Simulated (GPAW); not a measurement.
# TlBiTe2 (R-3m) in GPAW: notebook, part 2 of 2

GPAW 26.7.0.

### 3 Band structure, PBE

The input, run.py:

```python
from ase import Atoms
from ase.dft.bandgap import bandgap
from ase.io import write
from ase.units import GPa
from gpaw import GPAW, PW

atoms = Atoms(['Bi', 'Tl', 'Te', 'Te'],
              cell=[[2.2633308437, 1.3067346719, 7.7058774315],
                    [-2.2633308437, 1.3067346719, 7.7058774315],
                    [0.0, -2.6134693437, 7.7058774315]],
              scaled_positions=[[0.5, 0.5, 0.5],
                                [0.0, 0.0, 0.0],
                                [0.25, 0.25, 0.25],
                                [0.75, 0.75, 0.75]],
              pbc=True)

calc = GPAW(mode=PW(600),
            xc='PBE',
            kpts={'size': (5, 5, 5), 'gamma': True},
            occupations={'name': 'fermi-dirac', 'width': 0.05},
            nbands=33,
            convergence={'density': 1e-05, 'energy': 1e-05},
            maxiter=150,
            txt='gpaw.txt')
atoms.calc = calc
energy = atoms.get_potential_energy()
forces = atoms.get_forces()
stress = atoms.get_stress()
calc.write('gs.gpw')
write('result.traj', atoms)
print(f'Energy: {energy:.6f} eV')
print('Forces (eV/A):')
print(forces.round(4))
print('Stress (GPa):', (stress / GPa).round(3))
print('Fermi level:', round(calc.get_fermi_level(), 4), 'eV')
print(f'Gap: {bandgap(calc)[0]:.4f} eV, direct: {bandgap(calc, direct=True)[0]:.4f} eV')

path = atoms.cell.bandpath('GLB1,BZGX,QFP1Z,LP', npoints=100, eps=1e-4)
bs_calc = calc.fixed_density(kpts=path, symmetry='off', nbands=56,
                             convergence={'bands': 'CBM+6.0', 'eigenstates': 1e-6}, txt='bands.txt')
bs = bs_calc.band_structure()
bs.write('bs.json')
print(f'Gap on the path: {bandgap(bs_calc)[0]:.4f} eV')
```

Potentials or basis: GPAW PAW data sets (gpaw-data 1.2.1), pw.

Started as:

```sh
> OMP_NUM_THREADS=1 python run.py
```

gpaw.txt:

```text
__  _  _
 | _ |_)|_||  |
 |__||  | ||/\| - 26.7.0

Input parameters:
  mode=PW(ecut=600.0),
  convergence={'density': 1e-05, 'energy': 1e-05},
  kpts=MonkhorstPack(size=(5, 5, 5), gamma=True),
  maxiter=150,
  nbands=33,
  occupations=Occupations(name='fermi-dirac', width=0.05),
  xc=XC(name='PBE')

Diagonalizing LCAO Hamiltonian
Converting LCAO to pw mode

       Te

       Bi

       Te

       Tl

Atoms  # Å, Bohr magnetons
|   | symbol |         x |        y |         z |    initial magnetic moments |
|---|--------|-----------|----------|-----------|-----------------------------|
| 0 |     Bi |  0.000000 | 0.000000 | 11.558816 | ( 0.0000,  0.0000,  0.0000) |
| 1 |     Tl |  0.000000 | 0.000000 |  0.000000 | ( 0.0000,  0.0000,  0.0000) |
| 2 |     Te |  0.000000 | 0.000000 |  5.779408 | ( 0.0000,  0.0000,  0.0000) |
| 3 |     Te | -0.000000 | 0.000000 | 17.338224 | ( 0.0000,  0.0000,  0.0000) |

Unit cell  # Å
| periodic |         x |         y |        z |  lengths |    angles |
|----------|-----------|-----------|----------|----------|-----------|
|      yes |  2.263331 |  1.306735 | 7.705877 | 8.137000 | 32.300000 |
|      yes | -2.263331 |  1.306735 | 7.705877 | 8.137000 | 32.300000 |
|      yes |  0.000000 | -2.613469 | 7.705877 | 8.137000 | 32.300000 |

Number of symmetries: 12
Symmetry operations  # r_c * U_cc + t_c -> r_c
|    | kind |            matrix            |
|----|------|------------------------------|
|  0 |  E   |  1, 0, 0,  0, 1, 0,  0, 0, 1 |
|  1 |  σ   |  1, 0, 0,  0, 0, 1,  0, 1, 0 |
|  2 |  σ   |  0, 1, 0,  1, 0, 0,  0, 0, 1 |
|  3 |  C3  |  0, 1, 0,  0, 0, 1,  1, 0, 0 |
|  4 |  C3  |  0, 0, 1,  1, 0, 0,  0, 1, 0 |
|  5 |  σ   |  0, 0, 1,  0, 1, 0,  1, 0, 0 |
|  6 |  C2  |  0, 0,-1,  0,-1, 0, -1, 0, 0 |
|  7 |  S6  |  0, 0,-1, -1, 0, 0,  0,-1, 0 |
|  8 |  S6  |  0,-1, 0,  0, 0,-1, -1, 0, 0 |
|  9 |  C2  |  0,-1, 0, -1, 0, 0,  0, 0,-1 |
| 10 |  C2  | -1, 0, 0,  0, 0,-1,  0,-1, 0 |
| 11 |  i   | -1, 0, 0,  0,-1, 0,  0, 0,-1 |

BZ-sampling:
  Number of BZ points: 125
  Number of IBZ points: 19

  Monkhorst-Pack size: [5, 5, 5]
  Monkhorst-Pack shift: [0, 0, 0]

K-points  # in reciprocal-cell coordinates
|     |                                coordinates |     weight |
|-----|--------------------------------------------|------------|
|   0 | (  0.00000000,   0.00000000,   0.00000000) | 0.00800000 |
|   1 | (  0.20000000,   0.00000000,  -0.20000000) | 0.04800000 |
|   2 | (  0.20000000,   0.00000000,   0.00000000) | 0.04800000 |
|   3 | (  0.20000000,   0.20000000,  -0.20000000) | 0.04800000 |
[... 99 lines left out ...]
    |   5s |  2.000 |     -15.089 |    1.180 |
    |   5p |  4.000 |      -5.955 |    1.196 |
    |    s |        |      12.123 |    1.180 |
    |    p |        |      21.256 |    1.196 |
    |    d |        |       0.000 |    1.238 |

    Using partial waves for Te as LCAO basis

Reference energy: -1504474.730092  # eV

eigensolver:
  PPCG
  Converge bands: occupied
  niter=2

density mixing:
  MSR1-Mixer
  Pratt-step length: 0.05
  Maximum mixing coefficient: 0.75
  Old densities: 10
  SVD Regularization: 0.005
  Good broyden scale: 1.0
  Trust region scale: 1.0
  Backstep threshold: 4.0
  History deletion threshold: 6.0
  Fourier metric: weight=20.0, sigma=0.015

occupation numbers:
  Fermi-Dirac:
    width: 0.0500  # eV

poisson solver:
  ecut: 4800.0  # eV

xc functional:
  name: PBE with 2 nearest neighbor stencil

convergence criteria:
- Maximum integral of absolute [dens]ity change: 1e-05 electrons / valence electron
- Maximum [total energy] change in last 3 cyles: 1e-05 eV / valence electron
- Maximum integral of absolute [eigenst]ate change: 4e-08 eV^2 / valence electron
maximum number of iterations: 150

SCF iterations
|iter     | |      energy | eigst |  dens |
|---------|-|-------------|-------|-------|
|iter:   1| |  -14.870669 | -0.33 |       |
|iter:   2| |  -14.802481 | -2.32 | -1.35 |
|iter:   3| |  -14.643965 | -2.58 | -1.41 |
|iter:   4| |  -14.644175 | -3.61 | -1.82 |
|iter:   5| |  -14.648021 | -3.90 | -2.19 |
|iter:   6| |  -14.646767 | -4.66 | -2.55 |
|iter:   7| |  -14.646801 | -5.67 | -3.44 |
|iter:   8| |  -14.646810c| -6.20 | -3.83 |
|iter:   9| |  -14.646810c| -7.66c| -4.70 |
|iter:  10| |  -14.646810c| -7.68c| -5.11c|

Converged in 10 steps
Energy contributions relative to reference atoms: (reference = -1504474.730092)

Energy contributions:
  Kinetic:          36.791154
  Coulomb:         -36.277077
  Zero:             -1.112899
  External:          0.000000
  Xc:              -14.047755
  Entropy:          -0.000467
  Spinorbit:         0.000000
  ----------------------------
  Free energy:     -14.647044
  Extrapolated:    -14.646810

dipole moment: (-0.000000, -0.000000, -95.761851)  # |e|*Ang

Fermi level: 5.931
Eigenvalues  # (at kpt = [0.000, 0.000, 0.000])
| band index |      eig [eV] | occ [0-2] |
|------------|---------------|-----------|
|          0 |       -17.843 |     2.000 |
|        ... |               |           |
|         12 |        -3.885 |     2.000 |
|         13 |         0.597 |     2.000 |
|         14 |         3.633 |     2.000 |
|         15 |         3.922 |     2.000 |
|         16 |         3.922 |     2.000 |
|         17 |         4.606 |     2.000 |
[... 8 lines left out ...]
|         26 |        10.918 |     0.000 |
|         27 |        11.353 |     0.000 |
|        ... |               |           |
|         32 |        13.624 |     0.000 |

Gap: 0.278 eV
Transition (v -> c):
  (s=0, k=0, n=19, [0.00, 0.00, 0.00]) -> (s=0, k=0, n=20, [0.00, 0.00, 0.00])
No difference between direct/indirect transitions

Forces  # eV/Ang
|        x |        y |        z |
|----------|----------|----------|
|  0.00000 | -0.00000 |  0.00000 |  # Bi   0
| -0.00000 |  0.00000 |  0.00000 |  # Tl   1
| -0.00000 | -0.00000 | -0.84063 |  # Te   2
|  0.00000 |  0.00000 |  0.84063 |  # Te   3

Stress tensor  # eV/Ang^3
|         x |         y |        z |
|-----------|-----------|----------|
| -0.004971 | -0.000000 | 0.000000 |
| -0.000000 | -0.004971 | 0.000000 |
|  0.000000 |  0.000000 | 0.001166 |

# Writing to gs.gpw (mode='')
```

stdout:

```text
<dir> UserWarning: The angles between your unit-cell vectors are 32.3, 32.3 and 32.3 degrees.  Results may be wrong!  Please Niggli-reduce your unit-cell so that the angles are closer to 90 degrees:

  from ase.build import niggli_reduce
  niggli_reduce(atoms)

  warnings.warn(
Energy: -14.646810 eV
Forces (eV/A):
[[ 0.     -0.      0.    ]
 [-0.      0.      0.    ]
 [-0.     -0.     -0.8406]
 [ 0.      0.      0.8406]]
Stress (GPa): [-0.796 -0.796  0.187  0.     0.    -0.   ]
Fermi level: 5.9312 eV
Gap: 0.2776 eV, direct: 0.2776 eV
Gap on the path: 0.1556 eV
```

Wall time 9.7 min (1 thread of Intel Xeon Platinum 8488C (Sapphire Rapids), shared host); peak memory 0.95 GiB.

What came out:

```yaml
Free_energy: -14.6470 eV
Pressure: 0.5 GPa
Largest_force: 0.841 eV/Å
Band_gap_on_the_k_mesh: 0.28 eV, direct
Band_gap_along_the_path: 0.16 eV, indirect (least direct gap 0.28 eV)
```

Forces in eV/Å, atoms in the order of the input:
```
Bi   0.000  0.000  0.000
Tl   0.000  0.000  0.000
Te   0.000  0.000 -0.841
Te   0.000  0.000  0.841
```

Levels at the corners of the path, in eV from the valence-band top:
```tsv
point	band 16	band 17	band 18	band 19	band 20	band 21	band 22	band 23	band 24	band 25
Γ	-1.87	-1.87	-1.19	-1.19	0.00	0.28	0.59	0.59	3.92	4.23
L	-3.31	-2.89	-2.35	-2.26	-2.13	1.95	2.10	3.16	3.20	3.99
B1	-4.05	-3.23	-2.63	-1.78	-1.47	1.45	1.65	2.57	3.96	4.69
B	-4.05	-3.23	-2.63	-1.78	-1.47	1.45	1.65	2.57	3.96	4.69
Z	-1.80	-1.39	-1.38	-1.38	-0.99	1.01	1.01	1.45	2.63	3.40
Γ	-1.87	-1.87	-1.19	-1.19	0.00	0.28	0.59	0.59	3.92	4.23
X	-3.77	-3.50	-2.45	-2.13	-0.86	0.71	2.21	2.35	4.26	4.31
Q	-3.77	-3.50	-2.45	-2.13	-0.86	0.71	2.21	2.35	4.26	4.31
F	-3.45	-3.23	-1.40	-1.28	-0.25	0.16	0.59	0.68	2.99	5.06
P1	-3.33	-3.17	-2.09	-1.48	-0.85	0.72	0.95	1.52	3.10	4.81
Z	-1.80	-1.39	-1.38	-1.38	-0.99	1.01	1.01	1.45	2.63	3.40
L	-3.31	-2.89	-2.35	-2.26	-2.13	1.95	2.10	3.16	3.20	3.99
P	-3.33	-3.17	-2.09	-1.48	-0.85	0.72	0.95	1.52	3.10	4.81
```

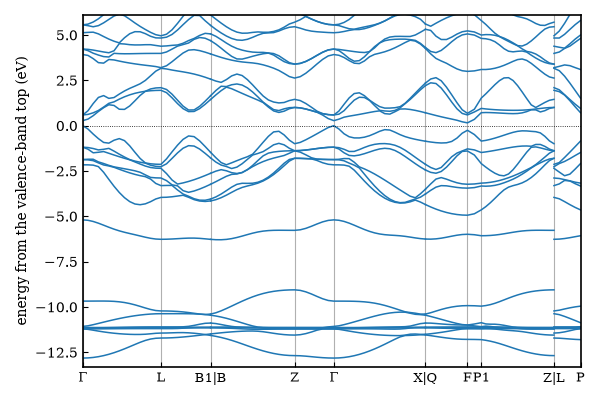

Bands along the path. Deeper bands lie below the picture.

Caveat: spin-orbit coupling is left out, which moves the levels of the heavy elements; the mesh misses the band edges, which the band path finds closer together; the cell's inner coordinates are idealised or old, which leaves forces on the atoms; the program warned that so skewed a cell can give wrong results.

### 4 Band structure, PBEsol

run.py: that of step 3 with these lines changed.

```diff
@@ -4,3 +4,5 @@
 from ase.units import GPa
-from gpaw import GPAW, PW
+from gpaw import GPAW, PW, setup_paths
+
+setup_paths.insert(0, '.')
 
@@ -17,3 +19,3 @@
 calc = GPAW(mode=PW(600),
-            xc='PBE',
+            xc='PBEsol',
             kpts={'size': (5, 5, 5), 'gamma': True},
```

Potentials or basis: PAW data sets generated in the run's folder for this functional, pw.

Started as:

```sh
> gpaw-setup -f PBEsol Bi Te Tl
> OMP_NUM_THREADS=1 python run.py
```

Wall time 9 min (1 thread of Intel Xeon Platinum 8488C (Sapphire Rapids), shared host); peak memory 0.95 GiB.

Results (log left out):

| Property | Result |
| --- | --- |
| Free energy | -16.1309 eV |
| Pressure | -2.0 GPa |
| Largest force | 0.815 eV/Å |
| Band gap on the k mesh | 0.23 eV, direct |
| Band gap along the path | 0.10 eV, indirect (least direct gap 0.23 eV) |

Forces on the atoms (eV/Å):
```
Bi   0.000  0.000  0.000
Tl   0.000  0.000  0.000
Te   0.000  0.000 -0.815
Te   0.000  0.000  0.815
```

Stress tensor (GPa, compression positive):
```
-1.66  0.00  0.00
 0.00 -1.66  0.00
 0.00  0.00 -2.71
```

Levels at the corners of the path, in eV from the valence-band top:
| point | band 18 | band 19 | band 20 | band 21 | band 22 | band 23 |
| --- | --- | --- | --- | --- | --- | --- |
| Γ | -1.16 | -1.16 | 0.00 | 0.23 | 0.59 | 0.59 |
| L | -2.35 | -2.26 | -2.12 | 1.96 | 2.09 | 3.15 |
| B1 | -2.63 | -1.78 | -1.47 | 1.43 | 1.65 | 2.57 |
| B | -2.63 | -1.78 | -1.47 | 1.43 | 1.65 | 2.57 |
| Z | -1.36 | -1.36 | -1.01 | 1.01 | 1.01 | 1.44 |
| Γ | -1.16 | -1.16 | 0.00 | 0.23 | 0.59 | 0.59 |
| X | -2.44 | -2.14 | -0.84 | 0.69 | 2.22 | 2.34 |
| Q | -2.44 | -2.14 | -0.84 | 0.69 | 2.22 | 2.34 |
| F | -1.37 | -1.26 | -0.25 | 0.10 | 0.58 | 0.67 |
| P1 | -2.09 | -1.46 | -0.85 | 0.68 | 0.95 | 1.52 |
| Z | -1.36 | -1.36 | -1.01 | 1.01 | 1.01 | 1.44 |
| L | -2.35 | -2.26 | -2.12 | 1.96 | 2.09 | 3.15 |
| P | -2.09 | -1.46 | -0.85 | 0.68 | 0.95 | 1.52 |

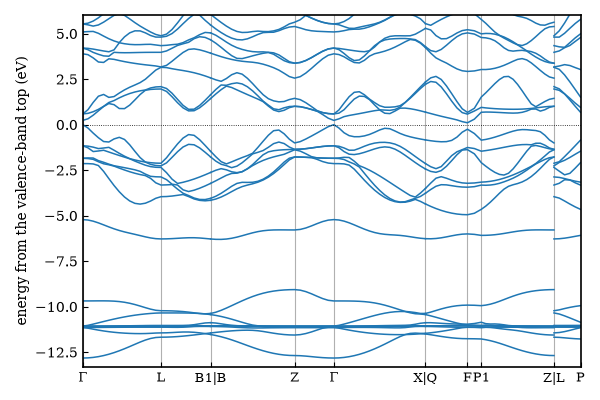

Bands along the path. Deeper bands lie below the picture.

Caveat: spin-orbit coupling is left out, which moves the levels of the heavy elements; the mesh misses the band edges, which the band path finds closer together; the cell's inner coordinates are idealised or old, which leaves forces on the atoms; the program warned that so skewed a cell can give wrong results.
